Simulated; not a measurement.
Here is a crystal structure:

```
CELL_PARAMETERS angstrom
3.05528 0.00000 0.00000
0.00000 3.25831 0.00000
0.00000 0.00000 26.94175
ATOMIC_POSITIONS crystal
Si 0.00000 0.00000 0.33685
Ni 0.50000 0.50000 0.36928
Ni 0.00000 0.00000 0.42441
Si 0.50000 0.50000 0.45683
Si 0.00000 0.99994 0.51229
Ni 0.50000 0.49996 0.54383
Ni 0.00000 0.99996 0.59931
Si 0.50000 0.49995 0.63240
B 0.50000 0.99995 0.66315
```

### Before looking at a picture, describe the arrangement of atoms.

Chemical formula Si$_{4}$Ni$_{4}$B. The cell comprises 1 formula unit: 4 Si, 4 Ni, 1 B. B is coordinated by two Ni and two Si (2.30 Å to Ni, 1.83 Å to Si). Some metal-metal contacts may not be counted. The contacts within bonding distance build Si4Ni4B layers parallel to (001).

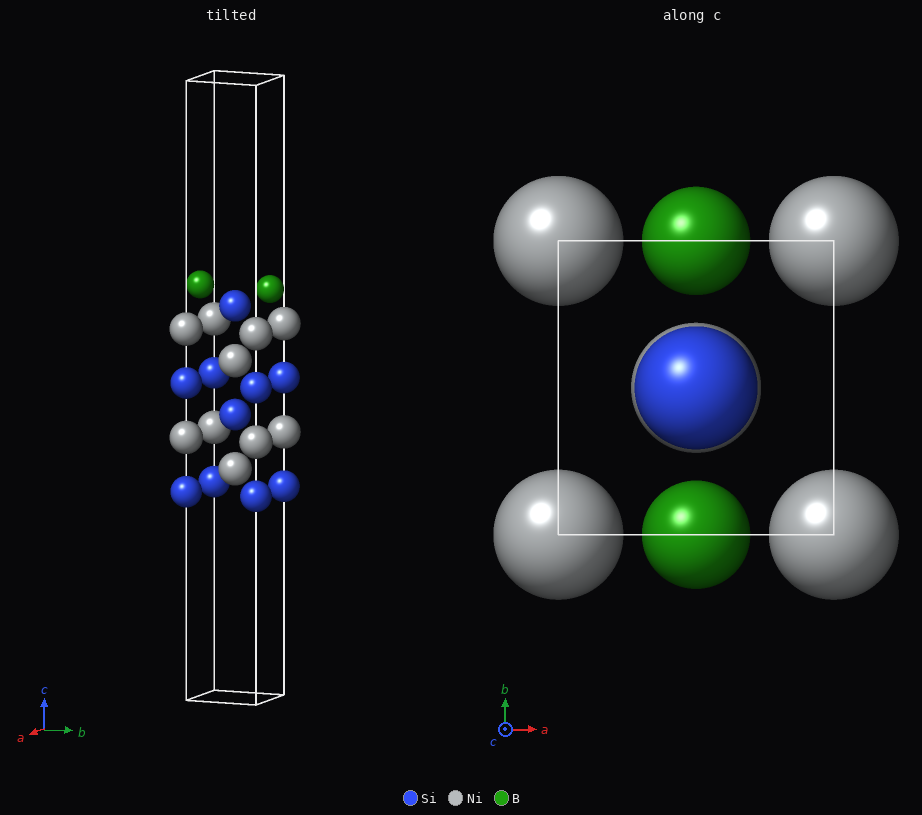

Figure: spheres-only view slightly off an axis and along the c axis. The parallelepiped is the simulation cell. Colours: silicon blue, nickel light grey, boron green.

Origin of the cell: a structure based on an entry of the Crystallography Open Database, from which, or from its relaxed cell, a slab was cut and an adsorbate added. The atoms were relaxed in a fixed cell with DFT PBE, scalar-relativistic, plane waves, PAW, but for four held in place.

Cost: the PBE relaxation behind this (9 atoms in its input) took 3.4 min of wall time on 2 threads of Arm Neoverse V2, with a peak memory of 0.67 GiB. Command: `dft run input.yaml --threads 2 --pin off --max-ram 5120MiB --backend cpu --events-out ev --progress --plain --runs-dir out`. The host was shared, and the program was a development build.
